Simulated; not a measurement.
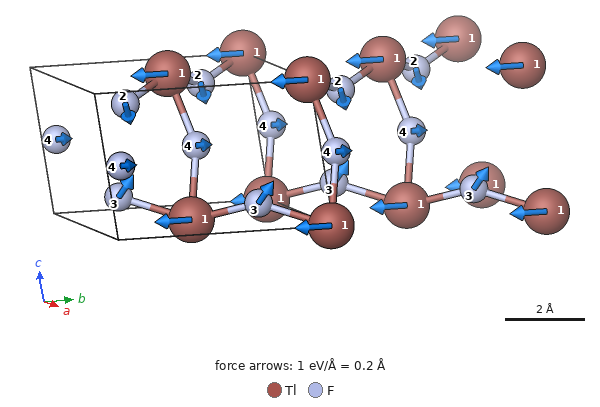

A changed version of a symmetric starting cell of TlF$_{3}$ (made from another compound by putting Tl in place of Sc), with the computed forces as blue arrows. Besides, all lengths are scaled by −0.7 % (volume −1.9 %). Style: ball-and-stick. Shown: the conventional cell (2 times the calculation's cell), repeated 1 × 2 × 1 with one cell outlined, slightly off an axis. Lengths and directions refer to the drawn axes.

Theory: DFT PBE, scalar-relativistic, plane waves, PAW. Set-up: plane-wave cutoff 420 eV; k-point mesh 8 × 8 × 6; occupations gaussian; smearing width 0.02 eV; no spin polarisation.

> Where do the forces point?

The atoms keep their fractional coordinates. No relaxation follows. The starting cell wasn't computed here and needn't be at equilibrium, so the pressure needn't be due to the change alone. Near-neighbour distances before and after: F–Tl 2.001 → 1.988 Å, F–Tl 1.967 → 1.954 Å, F–Tl 1.884 → 1.872 Å. The space group stays C2 (No. 5). The pressure is 83.3 GPa (not all of it need come from the change, since the unchanged cell can be under pressure at this level too). The principal stresses (compression positive) are 102.0 GPa along b, 86.3 GPa along [2 0 −3], 61.6 GPa along [1 0 1]. The largest force is 5.1 eV/Å, on Tl1, along −b.

The PBE single point behind this (4 atoms in its input) took 23 s (wall time) on one thread (processor not recorded). The command was `dft run input.yaml --threads 1 --pin off --max-ram 1331MiB --backend cpu --events-out ev --progress --plain --runs-dir out`. The program was a development build.
